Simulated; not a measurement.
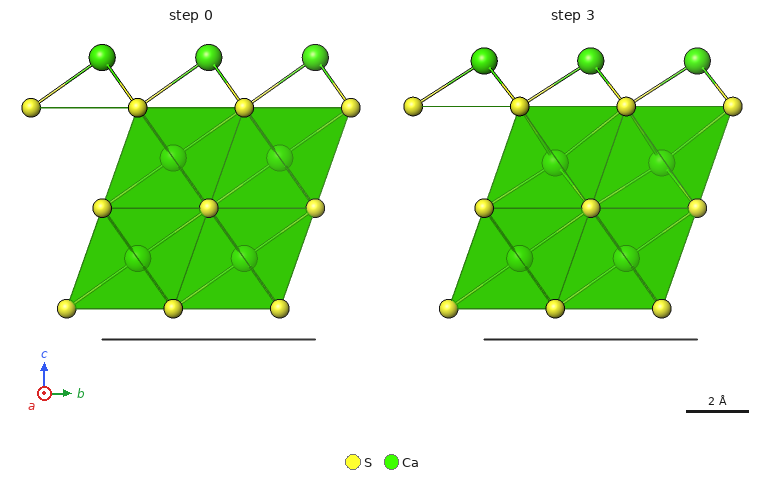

The structure of a slab of composition CaS (cut from the Fm-3m phase) before (left) and after (right) a constrained relaxation, at one scale.

Style: polyhedral. Shown: the 2 × 2 repeat of the cell, outlined in the plane, without the vacuum, along the a axis.

Case: clean slab, lower half held. The slab is the (1 1 1) face of CaS. 3 atoms are held fixed.

The calculation used an electronic-structure code, DFT PBEsol, scalar-relativistic, plane waves, PAW.

Input
```yaml
crystal:
  lattice:
    - [3.9841028591, 0.0, 0.0]
    - [-1.9920514295, 3.4503342873, 0.0]
    - [0.0, 0.0, 25.1325159063]
  atoms:
    - { symbol: S, position: [0.3333333333, 0.6666666667, 0.3382072862] }
    - { symbol: Ca, position: [0.6666666667, 0.3333333333, 0.4029243717] }
    - { symbol: S, position: [0.0, 0.0, 0.4676414572] }
    - { symbol: Ca, position: [0.3333333333, 0.6666666667, 0.5323585428] }
    - { symbol: S, position: [0.6666666667, 0.3333333333, 0.5970756283] }
    - { symbol: Ca, position: [0.0, 0.0, 0.6617927138] }
basis:
  ecutwfc: 420
kpoints:
  mp_grid: { grid: [9, 9, 1] }
hamiltonian:
  xc: pbesol
scf:
  occupations: { method: gaussian, width: 0.05 }
output:
  forces: true
  eigenvalues: true
  write_density: true
  write_potential: true
  elf: true
  volumetric_format: npy
relax:
  adjacent_minimum: "off"
  f_tol: 0.03
  max_steps: 70
  constraints: [{ sites: [0, 1, 2] }]
efield:
  axis: 3
  dipole_correction: true
  ramp_width: 0.04
```

Run as
```bash
dft run input.yaml --threads 1 --pin off --max-ram 3072MiB --backend cpu --events-out ev --progress --plain --runs-dir out
```

What changed between the two?

Answer. The energy falls by 0.115 eV per cell of the calculation in 3 geometry steps. Largest force component left free by the constraints: 1 eV/Å at the start, 0.0029 eV/Å at the end. Ca4 moves most: 0.16 Å along the normal (−c). Largest moves by element: Ca 0.16 Å, S 0.04 Å. The lattice vectors keep their values. Near-neighbour distances that change, for instance: Ca4–S5 2.817 → 2.937 Å, S3–Ca4 2.817 → 2.728 Å. Bond angles that change, for instance: S3–Ca4–S5 180.0° → 174.1°, Ca4–S5–Ca6 180.0° → 174.2°, Ca4–S5–Ca4 90.0° → 85.4°. Cost: 40 s on 1 thread of Intel(R) Xeon(R) Platinum 8488C (Sapphire Rapids) (shared host), peak memory 0.56 GiB.
